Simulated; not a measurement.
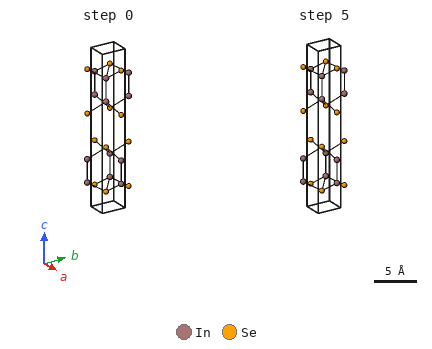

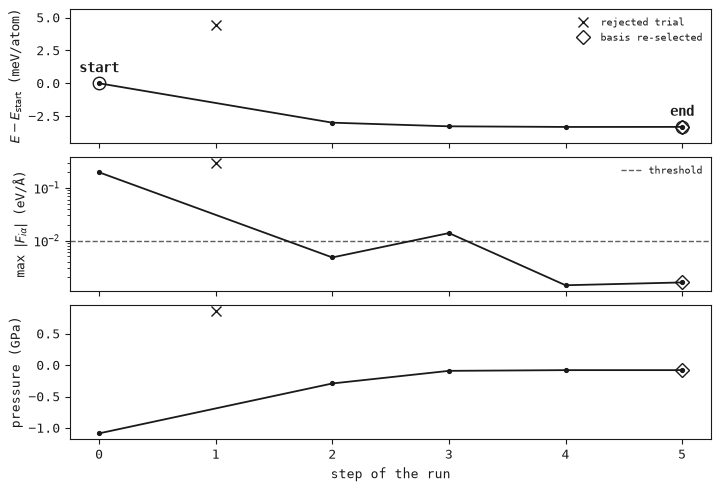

First and last geometry of a relaxation of a crystal of InSe (set up in P6_3/mmc), with the history of the run. Style: ball-and-stick. Shown: the cell of the calculation, slightly off an axis.

Theory: DFT PBE, scalar-relativistic, plane waves, PAW.

The input:
```yaml
crystal:
  lattice:
    - [4.1286261016, 0.0, 0.0]
    - [-2.0643130508, 3.5754950867, 0.0]
    - [0.0, 0.0, 19.4276263677]
  atoms:
    - { symbol: In, position: [0.3333333333, 0.6666666667, 0.1765384656] }
    - { symbol: In, position: [0.6666666667, 0.3333333333, 0.6765384656] }
    - { symbol: In, position: [0.3333333333, 0.6666666667, 0.3234615344] }
    - { symbol: In, position: [0.6666666667, 0.3333333333, 0.8234615344] }
    - { symbol: Se, position: [0.3333333333, 0.6666666667, 0.6104023653] }
    - { symbol: Se, position: [0.6666666667, 0.3333333333, 0.1104023653] }
    - { symbol: Se, position: [0.3333333333, 0.6666666667, 0.8895976347] }
    - { symbol: Se, position: [0.6666666667, 0.3333333333, 0.3895976347] }
basis:
  ecutwfc: 420
kpoints:
  mp_grid: { grid: [12, 12, 2] }
hamiltonian:
  xc: pbe
scf:
  occupations: { method: gaussian, width: 0.02 }
output:
  forces: true
  stress: true
  eigenvalues: true
relax:
  adjacent_minimum: "off"
  f_tol: 0.01
  max_steps: 30
  cell: { stress_tol: 0.1, fix: [volume] }
```

Run as
```bash
dft run input.yaml --threads 1 --pin off --max-ram 2560MiB --backend cpu --events-out ev --progress --plain --runs-dir out
```

### Did the run converge, and what did it change?

It converged. The largest moves relative to the cell, 0.078 Å, are those of Se5, Se6, Se7 and Se8. Se6 goes along +c. By element the largest moves are Se 0.078 Å, In 0.041 Å. The drawn cell changes at constant volume: a = b 4.129 → 4.089 Å (−0.9 %), c 19.428 → 19.801 Å (+1.9 %). Among the contacts that change: In1–In3 2.854 → 2.827 Å, In1–Se6 2.708 → 2.682 Å. The space group stays P6_3/mmc (No. 194). After 3 accepted moves (5 points after the start) the energy has fallen by 3.3 meV per atom. Largest force component: 0.2 eV/Å at the start, 0.0016 eV/Å at the end. The pressure goes from −1.09 to −0.08 GPa. The line search rejected the trial step at point 1 of the run, counted from 0. The SCF was repeated once at an unchanged geometry on a basis and grid sized afresh for the cell, which shifted the energy by less than 0.05 meV per atom at most.

Limits of the set-up: without a dispersion correction the spacing of layers or molecules that only dispersion holds together is unreliable.

A run of the PBE fixed-volume relaxation behind this (8 atoms in its input) took 4.4 min on one thread of Intel Xeon Platinum 8375C (Ice Lake), with a peak memory of 0.92 GiB. The host was shared, so the time is rough. The program was a development build.
